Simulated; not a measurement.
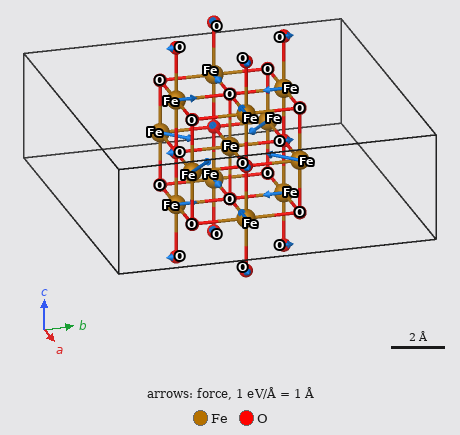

Starting geometry of a wire of composition FeO with the computed forces as blue arrows. The picture is a ball-and-stick view of the cell of the calculation, with the vacuum cut short (origin shifted), seen from a free direction.

Case: wire along [0 0 1], 18 atoms a period.

All numbers below come from DFT PBE, scalar-relativistic, plane waves, PAW. Set-up: plane-wave cutoff 420 eV; k-point mesh 1 × 1 × 8; occupations gaussian; smearing width 0.05 eV; collinear spin; cell relaxed at fixed a, b, alpha, beta, gamma; force threshold 0.02 eV/Å; at most 45 steps.

Is this structure relaxed? If not, where do the atoms go?

Answer. It isn't relaxed: the largest force vector, on Fe atoms, is 1.50 eV/Å. The final displacements follow the starting forces only in part (cosine between the two patterns 0.53). The largest moves relative to the structure's centre, 0.67 Å, are those of O atoms. Largest moves by element: O 0.67 Å, Fe 0.37 Å. Along the periodic axis the drawn cell goes c 4.309 → 3.834 Å (−11.0 %). Some distances before and after: Fe–O 2.154 → 2.821 Å, Fe–O 2.154 → 1.917 Å, Fe–O 2.154 → 1.991 Å, Fe–O 2.154 → 2.284 Å. Near contacts open: Fe–O (2.15 → 2.82 Å). Among the angles between lasting bonds that change: O–Fe–O 90.0° → 142.5°, Fe–O–Fe 180.0° → 127.5°, Fe–O–Fe 180.0° → 148.7°. The energy falls by 3.935 eV per cell of the calculation in 11 accepted moves (13 points after the start). The largest force component goes from 1.1 to 0.00069 eV/Å. At 2 points the geometry stayed and the basis and grid were re-selected for the new cell (energy shift of 42.2 meV per cell of the calculation at most each time). The run took 12 min on 4 threads of Arm Neoverse V1, on a shared host, peak memory 2.8 GiB.

Limits of the set-up: the k-point mesh may be coarse for a cell with partly filled bands.
